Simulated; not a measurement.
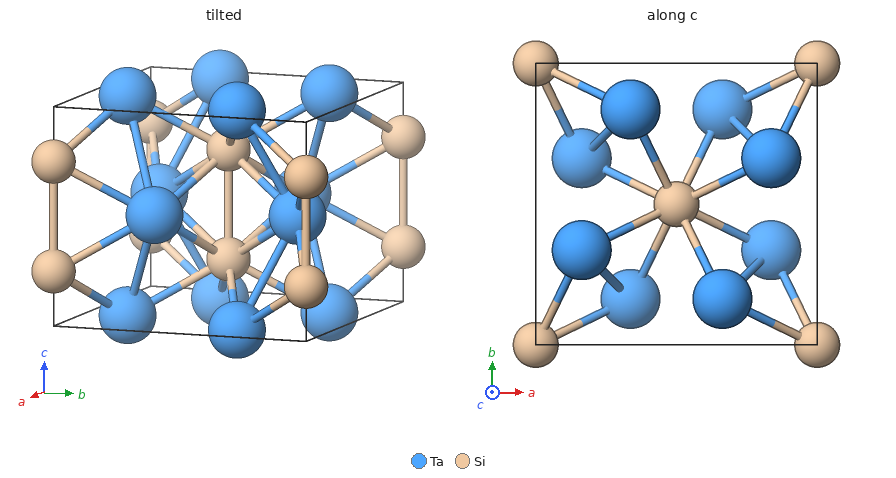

The crystal in a ball-and-stick representation, seen slightly off an axis and along the c axis. The edges of the conventional unit cell are marked. Cell: a = 6.19 Å, b = 6.19 Å, c = 5.08 Å, α = 90.00°, β = 90.00°, γ = 90.00°.

Starting structure: a structure listed in the Materials Project. Earlier steps of the study may have refined or changed the cell and positions. It went into a calculation with the program.

> What can be read from this drawing?

Formula: Ta$_{2}$Si. Space group I4/mcm (No. 140), lattice body-centred tetragonal. Counting shared atoms by their share gives 8 Ta, 4 Si, or 12 atoms. Within bonding distance, the neighbour counts come to Ta 7 and Si 10. Not all metal-metal contacts are counted.

The calculation used DFT r2SCAN, scalar-relativistic, plane waves, PAW, with a kinetic-energy cutoff of 500 eV, k-points about 0.16 Å⁻¹ apart, Gaussian smearing of 0.1 eV, no spin polarisation.

> What does the calculation say: metal or gapped?

A metal: bands cross the Fermi level.

> What net charge does each kind of atom have (Bader)?

Ta +0.69 e; Si -1.38 e.

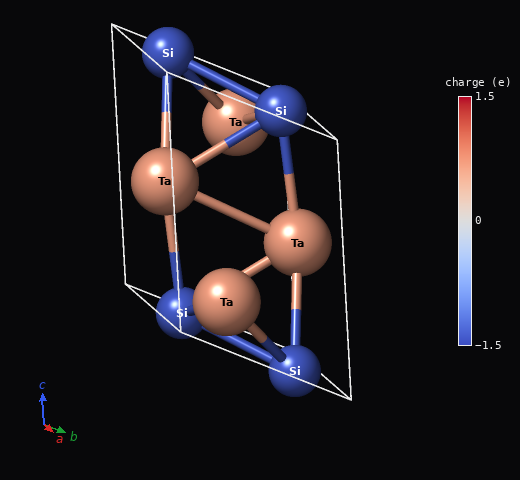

The atoms coloured by those charges. The run's cell of 6 atoms is drawn, so axes and origin can differ from the first picture.

> Is this an equilibrium geometry for the method given?

No. The largest force is 0.07 eV/Å, on Ta. The pressure is -3.2 GPa, so the cell would contract.

Time and hardware: the r2SCAN single point behind this (6 atoms in its input) needed 3.3 min of wall time on one thread of Intel Xeon Platinum 8375C (Ice Lake), with a peak memory of 1.3 GiB. Launch command: `dft run input.yaml --threads 1 --pin off --max-ram 2560MiB --backend cpu --events-out ev --progress --plain --runs-dir out`. The host was shared, so the time is rough. The program was a development build.
